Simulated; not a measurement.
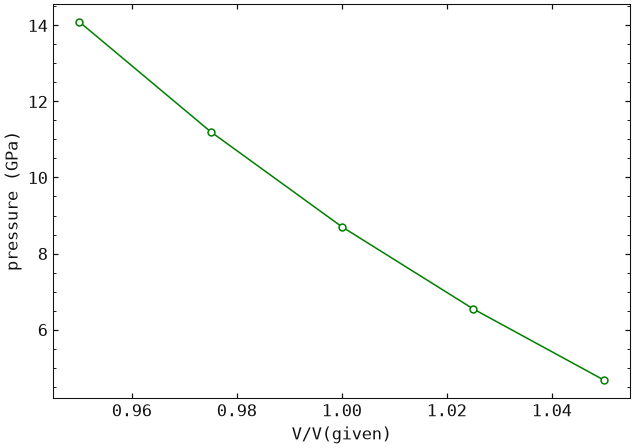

Pressure against V/V(given) for Sb, space group Fm-3m (No. 225).

V(given) is 24.49 Å³/atom.

The pressure falls from 14.094 GPa at V/V(given) 0.950 to 4.668 GPa at 1.050.

Computed with an electronic-structure code: periodic Kohn-Sham DFT of a crystal at fixed atoms, scaled to the stated factor times the given cell; pressure positive in compression. Level: PBE.

method frozen-core PAW; relativity scalar; k mesh 12×12×12; occupations Fermi–Dirac; smearing width 0.05 eV; wave cutoff 420 eV; PAW set soft_2.

Cell as given: a = 3.260 Å, b = 3.260 Å, c = 3.260 Å, α = 60.00°, β = 60.00°, γ = 60.00°; 1 atom.

Caveats: no spin-orbit coupling on heavy atoms; the volumes run don't bracket the minimum of the energy, so any equilibrium value is extrapolated.

One of the inputs:
```
crystal:
  lattice:
    - [0.0, 2.305, 2.305]
    - [2.305, 0.0, 2.305]
    - [2.305, 2.305, 0.0]
  atoms:
    - { symbol: Sb, position: [0.0, 0.0, 0.0] }
kpoints:
  mp_grid: { grid: [12, 12, 12] }
  band_path:
    path:
      - [0.0, 0.0, 0.0]
      - [0.5, 0.0, 0.5]
      - [0.625, 0.25, 0.625]
      - [0.375, 0.375, 0.75]
      - [0.0, 0.0, 0.0]
      - [0.5, 0.5, 0.5]
      - [0.5, 0.25, 0.75]
      - [0.5, 0.0, 0.5]
    npoints: 8
scf:
  occupations: { method: fermi_dirac, width: 0.05 }
hamiltonian:
  xc: pbe
  pseudopotentials: { kind: paw }
output:
  forces: true
  stress: true
  eigenvalues: true
  efg: { contact_densities: true }
  populations: true
  bader: true
  dos: { projected: true, de: 0.2, e_range: [-14, 8] }
```

Time and hardware: 5 timed runs behind this took 1.4 to 6.6 s of wall time each (median 1.6 s), on one thread of Intel Xeon 6975P-C (Granite Rapids), where recorded. Some hosts were shared, and the program was a development build.
